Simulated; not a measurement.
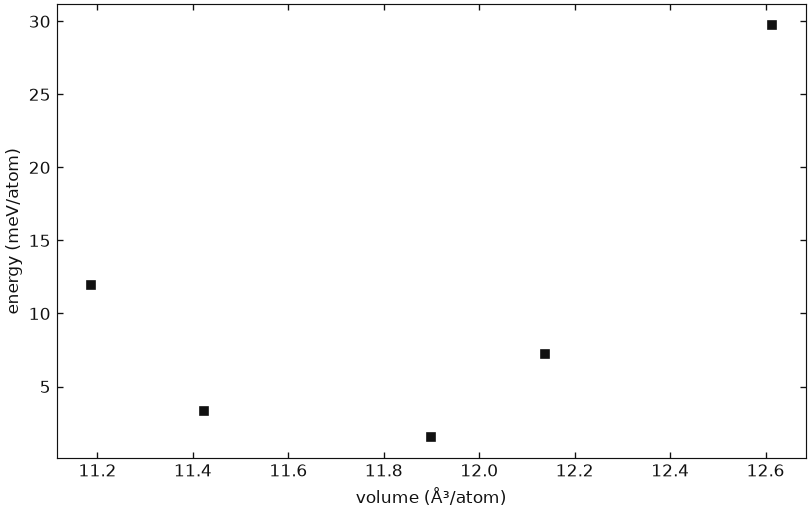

Plotted: energy against volume for ZnO, space group P6_3mc (No. 186).

Cell as given: a = 3.249 Å, b = 3.249 Å, c = 5.206 Å, α = 90.00°, β = 90.00°, γ = 120.00°; 4 atoms.

Calculation: plane-wave DFT, no spin polarisation; energies at scaled volumes of the given cell, shape and fractions fixed, counted from the fit's minimum, third-order Birch-Murnaghan fit. Level: r2SCAN with rVV10.

k mesh 9×9×5; occupations Fermi–Dirac; smearing width 0.05 eV; potentials built-in PAW; wave cutoff 500 eV; density cutoff 2500 eV.

The points at volume 11.66 Å³/atom and 12.38 Å³/atom are left out of the plot. What values does the calculation give there?

| volume (Å³/atom) | energy (meV/atom) |
| --- | --- |
| 11.66 | 0.08 |
| 12.38 | 16.79 |

Note: the atomic fractions, and in a volume scan the shape, are frozen while scaling, which makes layered, chain and framework solids too stiff.

Cost: the run behind this (4 atoms in its input) took 24 s on 2 threads of Intel Xeon 6975P-C (Granite Rapids). The host was shared with other jobs. The program was a development build.
